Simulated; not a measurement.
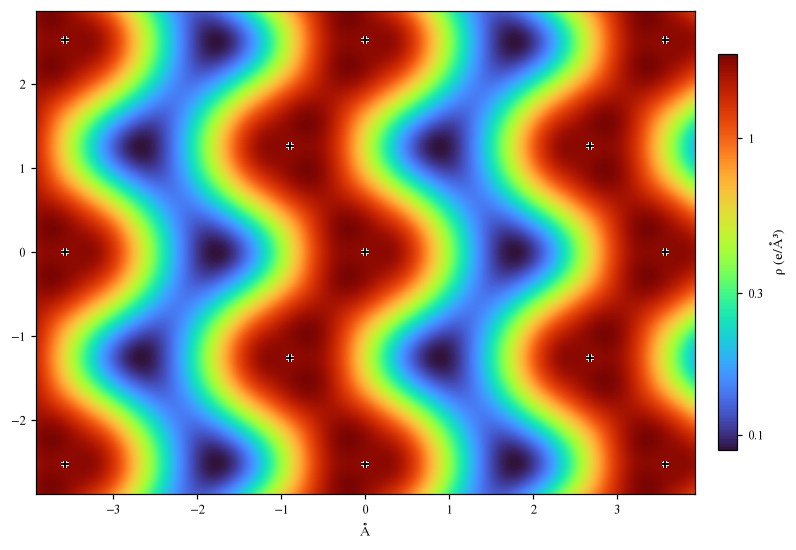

The valence charge density (pseudo) on a plane through atoms (crosses mark nuclei in the plane).

These are results of DFT PBE, scalar-relativistic, plane waves, PAW, not measurements.

Candidates:
A. TiO2 (slab), a = 3.80 Å, b = 3.80 Å, c = 25.54 Å, α = 90.00°, β = 90.00°, γ = 90.00°. Computed without spin polarisation.
B. PC15 (cell charge +1, with a compensating background) (cell with a defect), a = 5.05 Å, b = 5.05 Å, c = 5.05 Å, α = 60.00°, β = 60.00°, γ = 60.00°. 
C. C, a = 3.57 Å, b = 3.57 Å, c = 3.57 Å, α = 90.00°, β = 90.00°, γ = 90.00°. Space group Fd-3m.

Which system is this?

Answer. Candidate C: C on the (110) plane of the conventional cell, which holds C. C–C (1.55 Å): the density is about 1.6 e/Å³ at the midpoint.

Time and hardware: 3 timed runs behind this needed 3.3 s to 2.9 min of wall time each, on 1 to 2 threads of Arm Neoverse V1 or Intel Xeon at 2.5 GHz (Skylake/Cascade Lake). Shared hosts; development build.
